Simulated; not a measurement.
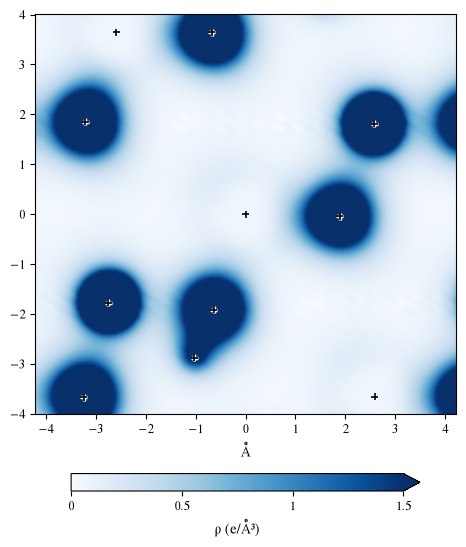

The valence electron density on a plane through atoms (crosses mark nuclei in the plane).

Level of theory: DFT PBE, scalar-relativistic, plane waves, PAW.

Candidates:
A. Al₈Ga₈HN₁₆ (cell charge +1, with a compensating background) (cell with a defect), a = 7.75 Å, b = 7.75 Å, c = 7.75 Å, α = 109.37°, β = 109.37°, γ = 109.68°. 
B. SiO₂, a = 5.03 Å, b = 5.03 Å, c = 7.38 Å, α = 90.00°, β = 90.00°, γ = 90.00°. Space group I-42d.

Question: Which candidate gave the map?

Answer: Candidate A: Al₈Ga₈HN₁₆ on the (101̄) plane of the calculation cell, which holds Al, Ga, N and H. N–H (1.04 Å): ρ at the midpoint is about 2.6 e/Å³. Al–N (1.89 Å): ρ at the midpoint is about 0.69 e/Å³.

Of two timed runs behind this, the shorter needed 73 s of wall time and the longer 3.2 min, on 1 to 4 threads of Arm Neoverse V1 or Intel Xeon at 2.6 GHz (Ice Lake). Shared hosts; development build.
